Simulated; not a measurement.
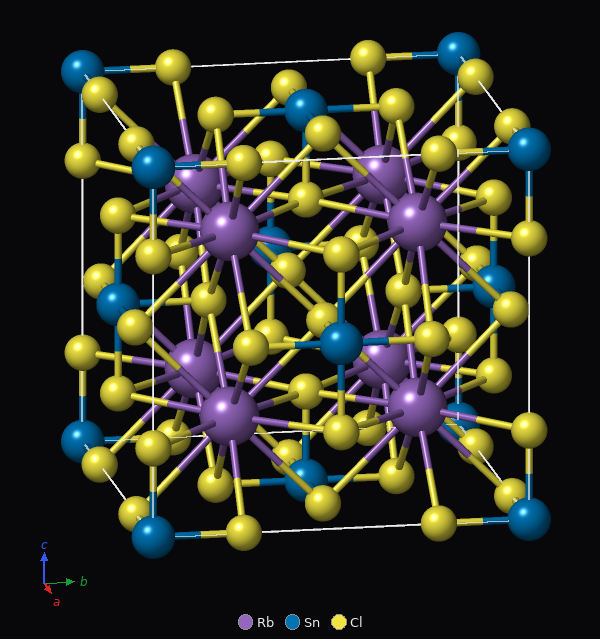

Ball-and-stick representation of a periodic structure, projected slightly off an axis. The lines enclose the conventional unit cell; boundary atoms appear with their images.

Rb2SnCl6, space group Fm-3m (No. 225), a = 10.187 Å, b = 10.187 Å, c = 10.187 Å, α = 90.00°, β = 90.00°, γ = 90.00°. The initial geometry was a structure as deposited in the Crystallography Open Database. Earlier steps of the study may have refined or changed the cell and positions. A calculation with the program used it as input.

This one geometry was computed with an electronic-structure code (DFT, plane waves, PAW) at five levels of theory: PBE, PBE0, PBE with spin-orbit coupling, HSE06 and r2SCAN. It was relaxed beforehand with r2SCAN.

How does the band gap change with the level of theory?

Answer. PBE with spin-orbit coupling: a gap of 2.56 eV, direct; PBE: a gap of 2.58 eV, direct; r2SCAN: a gap of 3.05 eV, direct; HSE06: a gap of 3.89 eV, direct; PBE0: a gap of 4.63 eV, direct.

Collect the results in a table.

Answer.
| level | cutoff (eV) | k-mesh of the run's cell | gap (eV) | pressure (GPa) |
| --- | --- | --- | --- | --- |
| PBE | 420 | 4×4×4 | 2.58 | 1.4 |
| PBE0 | 420 | 4×4×4 | 4.63 | 0.2 |
| PBE with spin-orbit coupling | 420 | 4×4×4 | 2.56 | 1.4 |
| HSE06 | 420 | 4×4×4 | 3.89 | 0.2 |
| r2SCAN | 500 | 4×4×4 | 3.05 | 0.0 |

Gaps are taken on the k-mesh or band path of each run.

Run times: 5 timed runs behind this (inputs of 9 atoms) took 7.3 to 90 s of wall time each (median 13 s), on 2 threads of AMD EPYC 7R13 (Zen 3), plus one NVIDIA H100 GPU for 3 of the runs. Among them: PBE band structure, 7.3 s on 2 threads; HSE06 single point, 90 s on one NVIDIA H100 GPU, with 2 threads. Each time covers all that its run computed. The hosts were shared, so the times are rough. The program was a development build.
